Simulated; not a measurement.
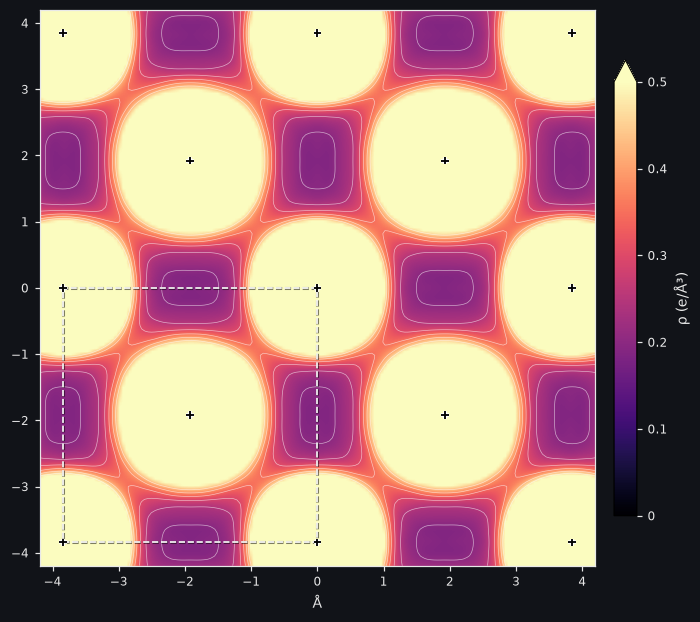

The valence charge density (pseudo) on a plane through atoms (crosses mark nuclei in the plane).

Computed with an electronic-structure code, DFT PBEsol, scalar-relativistic, plane waves, PAW.

Candidates:
A. NaCl, a = 4.00 Å, b = 4.00 Å, c = 6.12 Å, α = 90.00°, β = 90.00°, γ = 90.00°. Space group I4/mmm; changed on purpose from its base cell (strain +0.000 along x and y, +0.080 along z, atoms carried along).
B. NbRh₃, a = 3.85 Å, b = 3.85 Å, c = 3.85 Å, α = 90.00°, β = 90.00°, γ = 90.00°. Space group Pm-3m; computed without spin polarisation.

Which candidate gave the map?

Answer. Candidate B: NbRh₃ on the (100) plane of the conventional cell, which holds Nb and Rh. Nb–Rh (2.72 Å): ρ is about 0.36 e/Å³ halfway.

Of two timed runs behind this (inputs of 2 to 4 atoms), the shorter took 2.2 s of wall time and the longer 58 s, on one thread of Arm Neoverse V1 or Arm Neoverse V2. The hosts were shared, so the times are rough. The program was a development build.
